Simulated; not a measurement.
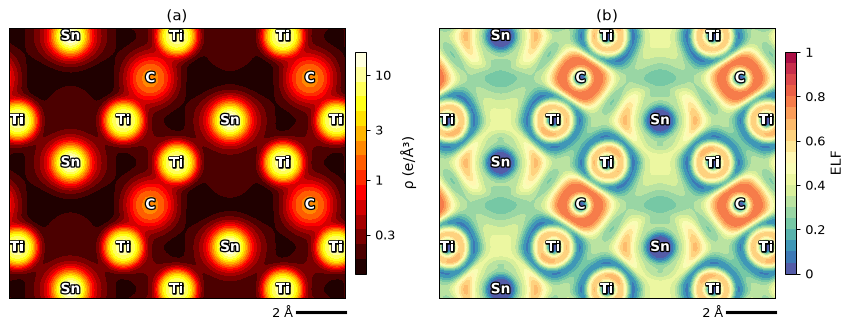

The picture shows: Ti$_{2}$SnC. (a) valence charge density (pseudo); (b) electron localisation function on the (110) plane of the conventional cell.

Space group P6₃/mmc; a structure from a database of computed crystals, not necessarily the ambient phase; changed on purpose from its base cell (volume × 0.91, shape and atoms relaxed); computed pressure about 17 GPa in this cell; computed without spin polarisation.

Level of theory: DFT PBEsol, scalar-relativistic, plane waves, PAW.

In a PAW calculation such maps are meaningful between the atoms, not at the nuclei.

Q: What does the map show?

A: The plane passes through Ti, Sn and C nuclei. Ti–C (2.07 Å): the density is about 0.6 e/Å³ at the midpoint; the ELF peaks at about 0.75 in the valence shell of C, 0.7 Å from its nucleus, and is about 0.25 at the midpoint. Ti–Sn (2.82 Å): the density is about 0.27 e/Å³ at the midpoint; the ELF is about 0.40 at the midpoint. Ti–Ti (2.82 Å): ρ at the midpoint is about 0.26 e/Å³; the ELF is about 0.20 at the midpoint; no shared electron pair shows on this line. Between the atoms the lowest density in this plane is 0.13 e/Å³. The features right at Ti lie inside the PAW spheres, where the map follows smoothed inner orbitals and isn't to be read closely.

Q: Metal or insulator at this level of theory?

A: It has no gap at the Fermi level in this calculation.

The PBEsol fixed-volume relaxation behind this (8 atoms in its input) took 1.9 min of wall time on 2 threads of Intel Xeon at 2.5 GHz (Skylake/Cascade Lake), with a peak memory of 0.69 GiB. Launch command: `dft run input.yaml --threads 2 --pin off --max-ram 5120MiB --backend cpu --events-out ev --progress --plain --runs-dir out`. The host was shared, so the time is rough. The program was a development build.
